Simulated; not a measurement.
**MnTe: substituted relatives**

Aim: put other elements on the sites of MnTe (Te → O), relax each crystal within the symmetry of the start, and see how size, gap and stability follow.

Computed with an electronic-structure code (DFT PBEsol, scalar-relativistic, plane waves, PAW, unless a step's input says otherwise).

### Step 1. The starting structure

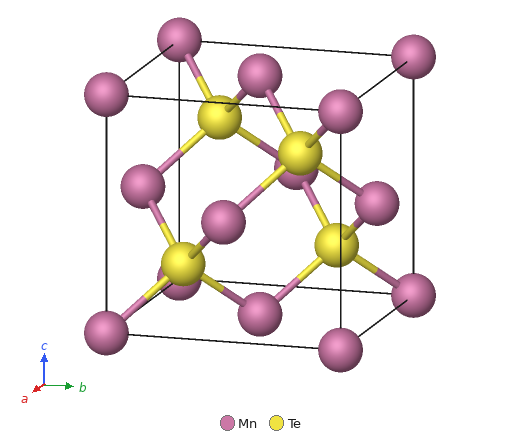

The starting structure, seen slightly off an axis (manganese pink, tellurium yellow). Atoms on the faces are drawn again on the opposite ones. The cell drawn here is the conventional one.

Structure file:

```
Mn Te
1.0
     0.00000    3.18997    3.18997
     3.18997    0.00000    3.18997
     3.18997    3.18997    0.00000
Mn Te
1 1
Direct
  0.00000 0.00000 0.00000
  0.25000 0.25000 0.25000
```

Source of the structure: the Materials Project (structure only).

### Step 2. Quick check of gap, pressure and forces

The input, input.yaml:

```yaml
crystal:
  lattice:
    - [0.0, 3.18997017, 3.18997017]
    - [3.18997017, 0.0, 3.18997017]
    - [3.18997017, 3.18997017, 0.0]
  atoms:
    - { symbol: Mn, position: [0.0, 0.0, 0.0], spin: 4.0 }
    - { symbol: Te, position: [0.25, 0.25, 0.25] }
basis:
  ecutwfc: 420
kpoints:
  mp_grid: { grid: [6, 6, 6] }
hamiltonian:
  xc: pbesol
scf:
  occupations: { method: gaussian, width: 0.1 }
  lower_state_search: "off"
output:
  forces: true
  stress: true
  eigenvalues: true
  populations: true
magnetization:
  spin_polarized: true
```

Command:

```console
> dft run input.yaml --threads 1 --pin off --max-ram 1331MiB --backend cpu --events-out ev --progress --plain --runs-dir out
```

Output:

```text
Warning: RAYON_NUM_THREADS=1 ignored (pool sized by the plan → 1); use --threads N
Engine: dft, aarch64-unknown-linux-gnu
Pseudopotentials: kind: paw
Pseudopotential: Mn, paw, valence charge 15, recommended cutoff 420 eV (normal), Mn.paw
Pseudopotential: Te, paw, valence charge 16, recommended cutoff 420 eV (normal), Te.paw
Functional definition: PBEsol
  exchange = pbesol_x
  correlation = pbesol_c
Crystal: 2 atoms, lattice volume = 64.922 Å³
Basis set: ecut = 420 eV, 1243 PW (Γ), exchange–correlation on 64×64×64 points (8 copies of the dense FFT grid, shifted against one another)
Bands: 22, of which v1, the nominal top of the filled ones, is band 16 counted from 1 (15 counted from 0)
Symmetry: 24 space group operations
Space group: F-43m (ITA 216), of the structure as read, at distance tolerance 4.0e-5 Å
Magnetic group: BNS 216.74 (UNI 1576), of the structure as read, at distance tolerance 4.0e-5 Å
k-points: 16 of 216 (time reversal used)
Non-local potential: Mn, projectors of the file, l = 0: 3, l = 1: 2, l = 2: 3, l = 3: 1
Non-local potential: Te, projectors of the file, l = 0: 2, l = 1: 2, l = 2: 2, l = 3: 2
PAW form: soft (Blöchl's): semilocal exchange-correlation on the pseudo side does not see the compensation charge
PAW frozen core: Mn, regenerated for the run's functional, and the local potential with it (the file was generated under x = pbe(κ = 0.804, μ = 0.2195149727645171), c = pbe(β = 0.06672455060314922))
PAW frozen core: Te, regenerated for the run's functional, and the local potential with it (the file was generated under x = pbe(κ = 0.804, μ = 0.2195149727645171), c = pbe(β = 0.06672455060314922))
PAW one-centre angular grid: Mn, 590 points (default); XC on 64 Gauss nodes
PAW one-centre angular grid: Te, 590 points (default); XC on 64 Gauss nodes
Initial density: superposition of atomic densities (chi_scale 0.1, normalization cell)
Starting moments: Σ|m| = 4 μB on 1 of 2 sites
Initial wavefunctions: pseudopotential atomic-orbital guess
Functional: x = pbesol(κ = 0.804, μ = 0.12345679012345678), c = pbesol(β = 0.046)
iter 1 solved again at ethr=2.55e-3 eV; its pass at ethr=3.10e-3 eV (dr2=7.89e-1 eV) is discarded
SCF iter   1: F=—  HF=-10769.896405 eV  |F-HF|=—  |Δ(HF+E_count)|=         —  Δρ=3.93e-2 (↑3.93e-2 ↓1.43e-2)  dr2=7.89e-1  dr2_m=3.28e-1  M=4.698 μB ∫|m|=4.698 μB  β_m=0.30  ethr=2.55e-3  ⟨swp⟩=1.0  Hψ=4171  notcnv=0
Mixer restart at iter 1: flushing history
preconditioner: auto → Kerker (q_TF=auto, 2.412 Å⁻¹)  [metal: Δε(μ)=0.022 eV  Ē_g=7.714 eV  σ=0.100 eV  W_gap=0.13  n_scr=14 (ndim 8)  ℏωp=16.6 eV  f_vac=0.068  D(μ)=2.41/eV (n_scr^D=14)]
spin=Collinear: Kerker preconditioning applied to the charge; magnetization (m = ρ↑ − ρ↓) channel mixes plain (no charge-response kernel on spin).
spin-set hold released at iteration 1 (the charge has settled, or the pull on large starting moments outlasts its swing): the magnetisation degrees of freedom join the quasi-Newton model from the next iteration; the mixer history was flushed
SCF iter   2: F=—  HF=-10769.847358 eV  |F-HF|=—  |Δ(HF+E_count)|=   4.90e-2  Δρ=2.28e-2 (↑2.28e-2 ↓1.87e-2)  dr2=1.94e-1  dr2_m=2.25e-1  M=4.827 μB ∫|m|=4.827 μB  β_m=0.49  ethr=2.55e-3  ⟨swp⟩=2.3  Hψ=989  notcnv=0
SCF iter   3: F=—  HF=-10769.896218 eV  |F-HF|=—  |Δ(HF+E_count)|=   4.89e-2  Δρ=1.33e-2 (↑1.33e-2 ↓8.25e-3)  dr2=9.50e-2  dr2_m=5.65e-2  M=4.915 μB ∫|m|=4.915 μB  β_m=0.66  ethr=6.26e-4  ⟨swp⟩=2.1  Hψ=1041  notcnv=0  defer=4
SCF iter   4: F=—  HF=-10769.897338 eV  |F-HF|=—  |Δ(HF+E_count)|=   1.12e-3  Δρ=2.98e-3 (↑2.98e-3 ↓2.48e-3)  dr2=8.83e-3  dr2_m=3.57e-3  M=4.971 μB ∫|m|=4.971 μB  β_m=0.83  ethr=3.07e-4  ⟨swp⟩=2.1  Hψ=1064  notcnv=0  defer=4
SCF iter   5: F=—  HF=-10769.899503 eV  |F-HF|=—  |Δ(HF+E_count)|=   2.16e-3  Δρ=1.10e-3 (↑1.10e-3 ↓9.44e-4)  dr2=4.08e-3  dr2_m=2.78e-4  M=4.964 μB ∫|m|=4.964 μB  β_m=0.92  ethr=2.85e-5  ⟨swp⟩=1.0  Hψ=708  notcnv=0  defer=4
SCF iter   6: F=—  HF=-10769.900216 eV  |F-HF|=—  |Δ(HF+E_count)|=   7.13e-4  Δρ=2.71e-4 (↑2.71e-4 ↓2.38e-4)  dr2=3.07e-4  dr2_m=8.86e-6  M=4.965 μB ∫|m|=4.965 μB  β_m=0.96  ethr=1.32e-5  ⟨swp⟩=2.0  Hψ=905  notcnv=0  defer=4
SCF iter   7: F=—  HF=-10769.900535 eV  |F-HF|=—  |Δ(HF+E_count)|=   3.19e-4  Δρ=7.71e-5 (↑7.65e-5 ↓7.71e-5)  dr2=2.43e-5  dr2_m=1.27e-7  M=4.966 μB ∫|m|=4.966 μB  β_m=0.91  ethr=9.89e-7  ⟨swp⟩=2.0  Hψ=900  notcnv=0  defer=4
SCF iter   8: F=—  HF=-10769.900568 eV  |F-HF|=—  |Δ(HF+E_count)|=   3.31e-5  Δρ=2.95e-5 (↑2.95e-5 ↓2.53e-5)  dr2=2.13e-6  dr2_m=1.22e-8  M=4.966 μB ∫|m|=4.966 μB  β_m=0.96  ethr=7.85e-8  ⟨swp⟩=2.1  Hψ=1075  notcnv=0  defer=4
SCF iter   9: F=—  HF=-10769.900572 eV  |F-HF|=—  |Δ(HF+E_count)|=   3.49e-6  Δρ=1.16e-5 (↑1.16e-5 ↓7.07e-6)  dr2=2.47e-7  dr2_m=2.82e-8  M=4.966 μB ∫|m|=4.966 μB  β_m=0.98  ethr=6.86e-9  ⟨swp⟩=2.0  Hψ=895  notcnv=0  defer=4
SCF iter  10: F=-10769.900572 eV  HF=-10769.900572 eV  |F-HF|=4.60e-8  |Δ(HF+E_count)|=   2.76e-7  Δρ=3.14e-6 (↑2.69e-6 ↓3.14e-6)  dr2=5.22e-8  dr2_m=5.85e-10  M=4.966 μB ∫|m|=4.966 μB  ethr=3.23e-10  ⟨swp⟩=5.5  Hψ=2691  notcnv=0
SCF 1 converged in 10 iterations: F = -10769.900572 eV  dr2 = 5.22e-8
SCF converged after 10 iterations
Magnetization: 4.9660 μB (17.9830 up, 13.0170 down)
Absolute magnetization: 4.9660 μB (∫|ρ↑−ρ↓|, with the PAW one-centre terms)
Spin contamination: 0.0220 ħ² per cell (⟨S²⟩ above its minimum at these occupations)
Per-site moments (μB) at R_I (Å): [(4.374088503996113, 1.139570521870508), (0.06418573455745265, 1.139570521870508)]
Free energy (F): -10769.900572 eV
Harris-Foulkes:  -10769.900572 eV  (|F-HF|=4.60e-8)
Internal energy: -10769.897972 eV  (E = F + TS)
E sigma→0 (E₀):  -10769.899272 eV
Entropy (-TS):   -0.002600 eV (-1.300 meV/atom)
Fermi energy:    7.098862 eV
--- Per-component energies (eV) ---
  E_band       = -653.298024
  E_kinetic    = 478.070330
  E_local      = -4209.259649  (includes V_loc(G=0)·N_el)
  E_nonlocal   = -53.998136
  E_hartree    = 2032.026582
  E_xc         = -232.087826
  E_vxc        = -243.783703  (∫ρ·V_xc dr)
  E_paw        = -5862.074364  (= ΣΔE_a)
  E_vpaw       = -688.384532  (= ΣTr[D̂ρ^β])
  E_aug_tail   = -0.000206  (compensation charges beyond the density's cutoff)
  E_ewald      = -2923.119168
  E_core_change = 0.544466  (= ΣΔE_core)
  E_smearing   = -0.002600  (= −TS)
  E_closure    = 0.000000  (closes the sum)
  Σ components = -10769.900572   (vs F -10769.900572, Δ=0.00e0)
--- Forces (eV/Å), atoms counted from 1 ---
  atom   1  Mn     0.00000000    -0.00000000     0.00000000
  atom   2  Te    -0.00000000     0.00000000    -0.00000000
  max |Σ_I F_I| component: 1.49e-16 eV/Å
--- Stress (GPa, compression-positive) ---
       -2.139540       0.000000      -0.000000
        0.000000      -2.139540       0.000000
       -0.000000       0.000000      -2.139540
  P = ⅓ Tr σ = -2.1395 GPa (-21.395 kbar)
--- Band table (eV; the first three rows and the last of 32) ---
  k-point 0 ↑: bands = ["-74.8828", "-43.7512", "-43.7512", "-43.7512", "-29.4982", "-29.4982", "-29.4982", "-29.4895", "-29.4895", "-4.7722", "2.8504", "2.8504", "2.8504", "3.6736", "3.6736", "7.2553", "7.2553", "7.2553", "7.9023", "11.2334", "11.2334", "11.2334"]
  k-point 1 ↑: bands = ["-74.8828", "-43.7513", "-43.7512", "-43.7512", "-29.4983", "-29.4981", "-29.4981", "-29.4895", "-29.4895", "-4.6348", "2.7047", "2.8911", "2.8911", "3.6686", "3.6686", "5.7629", "6.9785", "6.9785", "8.8985", "11.4578", "11.5955", "11.5955"]
  k-point 2 ↑: bands = ["-74.8828", "-43.7514", "-43.7513", "-43.7513", "-29.4985", "-29.4980", "-29.4980", "-29.4894", "-29.4894", "-4.3283", "2.3740", "2.9604", "2.9604", "3.6878", "3.6878", "4.3700", "6.5083", "6.5083", "9.0156", "11.8576", "11.8576", "12.8705"]
  k-point 15 ↓: bands = ["-70.2663", "-39.2083", "-39.2081", "-39.2081", "-29.4828", "-29.4818", "-29.4814", "-29.4735", "-29.4730", "-3.7749", "3.1350", "4.0285", "4.4674", "7.1659", "7.5196", "7.8254", "8.0198", "8.3264", "11.4272", "12.0577", "14.1918", "14.4752"]
--- Löwdin populations: 2 sites ---
  site symbol       q [e]    m [muB]
     0     Mn     14.0543     4.6281
     1     Te     16.7779     0.2425
  spilling = 0.005412 (of n_electrons = 31.000000)
```

Wall time 7.6 s (1 thread of an Arm CPU, shared host); peak memory 0.33 GiB.

By site:

| atom | moment in the atom's sphere (μB) | Löwdin electrons |
| --- | --- | --- |
| Mn1 | 4.37 | 14.05 |
| Te2 | 0.06 | 16.78 |

The Löwdin counts miss 0.17 of the 31 electrons, which the atomic orbitals do not span, so they are no charges.

The probe gives pressure -2.1 GPa, largest force 0.00 eV/Å, gap on this mesh none (metal). The gap decides the next run's mesh: 12×12×12 points.

(Continued in part 2 of 4.)
